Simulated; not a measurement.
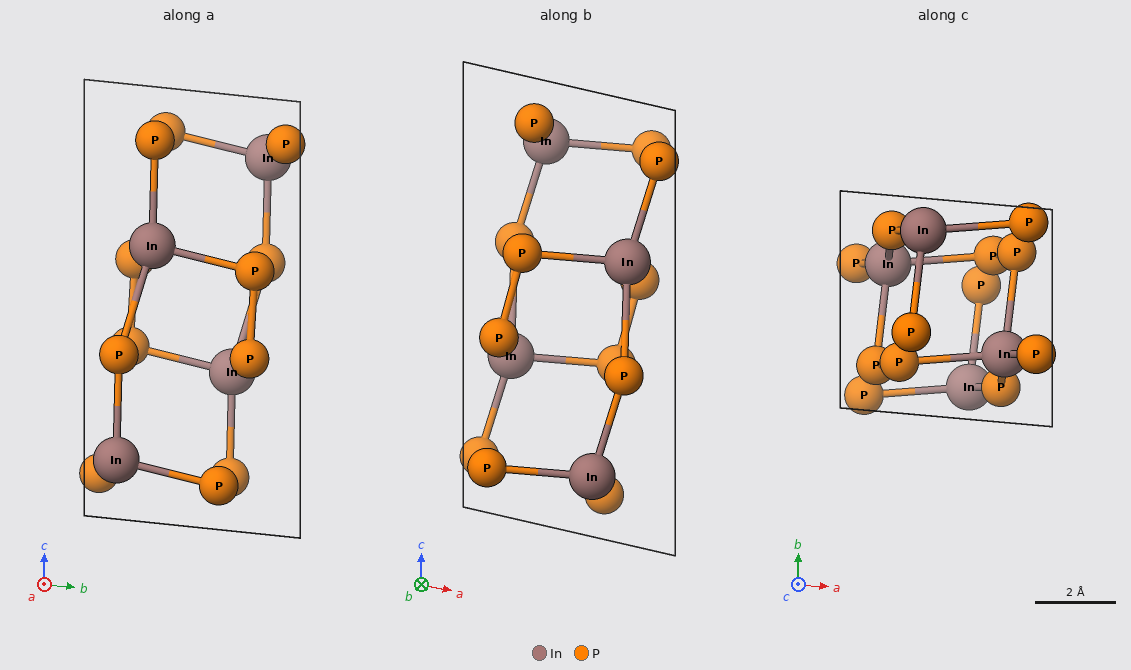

A ball-and-stick rendering, viewed along the a axis, along the b axis and along the c axis. The lines enclose the conventional unit cell; boundary atoms appear with their images.

Cell parameters: a = 5.479 Å, b = 5.479 Å, c = 11.238 Å, α = 94.93°, β = 102.54°, γ = 93.86°.

Counted as bonded: In–P up to 3.24 Å, P–P up to 2.48 Å (cut-off distances).

What is the chemical formula?

InP3. The cell holds 4 In, 12 P, counting shared atoms by their share.

Which space group does it belong to?

P-1 (No. 2).

Describe the bonded network.

The bonds build a three-dimensional framework.

Provenance: a structure as deposited in the Crystallography Open Database. The cell was then strained or its atoms displaced on purpose. It was the input of a calculation with the program.

At this level of theory the cell isn't at rest (force components up to 1.7 eV/Å), so its distances can differ from those at equilibrium, the more so the softer the solid.

Run time: the r2SCAN single point behind this (16 atoms in its input) needed 2.2 min of wall time on 2 threads of Intel Xeon Platinum 8375C (Ice Lake), with a peak memory of 2.5 GiB. The host was shared with other jobs. The program was a development build.
